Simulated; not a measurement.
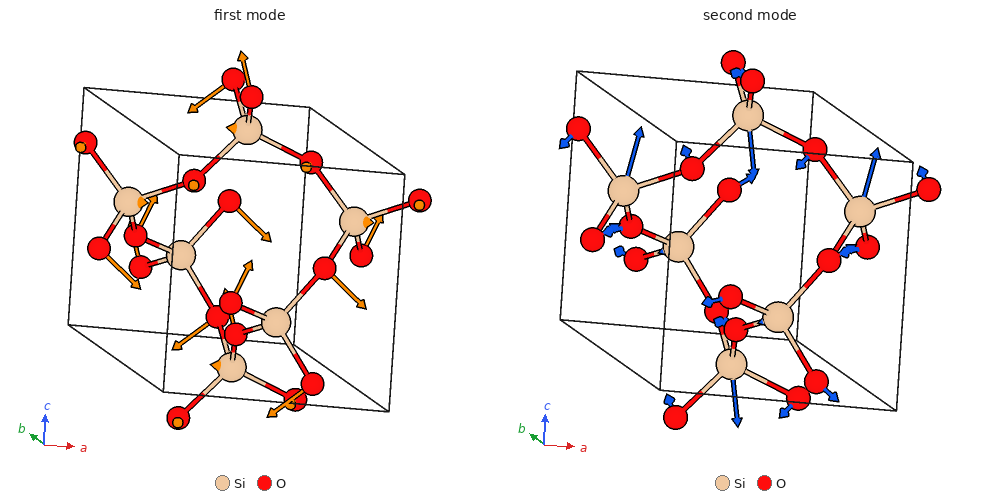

The system is SiO2 (P3_121, No. 152; 9 atoms in the cell); the picture shows the reference structure; its two panels give the patterns of the first and the second mode as arrows. The energy is mapped over two normal modes frozen in (zone-centre modes of the 9-atom cell of this scan). Coordinates scanned: (1) amplitude of mode 4 (113 cm⁻¹), largest displacement; (2) amplitude of mode 17 (661 cm⁻¹), largest displacement. Nothing is relaxed (the cell and all other modes fixed). The scan uses a 7 × 7 grid. Points are written as (first, second). Energies: eV per cell, counted from the lowest grid point. Level of theory: DFT PBE, scalar-relativistic, plane waves, PAW. Settings: cutoff 520 eV, k-mesh 6×6×4 in the order of the run's cell vectors, gaussian smearing 0.05 eV, no spin polarisation.

Its coordinates:

```
CELL_PARAMETERS angstrom
5.02160 0.00000 0.00000
-2.51080 4.34884 0.00000
0.00000 0.00000 5.50970
ATOMIC_POSITIONS crystal
Si 0.47661 0.00000 0.33333
Si 0.00000 0.47661 0.66667
Si 0.52339 0.52339 0.00000
O 0.41453 0.25570 0.20539
O 0.74430 0.15883 0.53872
O 0.84117 0.58547 0.87205
O 0.25570 0.41453 0.79461
O 0.15883 0.74430 0.46128
O 0.58547 0.84117 0.12795
```

Range: amplitude of mode 4 (113 cm⁻¹), largest displacement from −0.295 to 0.295 Å; amplitude of mode 17 (661 cm⁻¹), largest displacement from −0.076 to 0.076 Å.

**Predict the map.**

The lowest grid point is at (0.000 Å, 0.000 Å). No other kind of well shows on this grid. The highest grid point, (0.295 Å, 0.076 Å), lies 0.569 eV above the lowest. The gap on the k-mesh is 5.7 eV at the lowest point and runs from 5.1 to 5.7 eV over the map.

```csv
"second ↓, first →",−0.295,−0.197,−0.098,0.000,0.098,0.197,0.295
0.076,0.568,0.431,0.361,0.340,0.362,0.432,0.569
0.051,0.367,0.236,0.170,0.151,0.170,0.236,0.367
0.025,0.240,0.116,0.055,0.037,0.055,0.116,0.239
0.000,0.185,0.071,0.016,0.000,0.016,0.071,0.185
−0.025,0.203,0.098,0.050,0.037,0.050,0.098,0.203
−0.051,0.291,0.198,0.158,0.147,0.158,0.198,0.291
−0.076,0.448,0.368,0.336,0.328,0.336,0.368,0.448
```

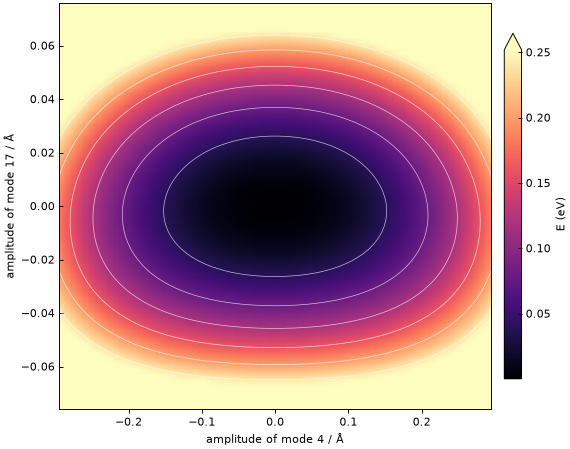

The picture shows a smooth colour map with a few white contour lines, one colour for all values above the top of the scale. Between grid points the surface is interpolated.

The whole map (49 points run) took 31 min on 2 threads of Arm Neoverse N1 (shared host).

PAW datasets: the set soft_1.
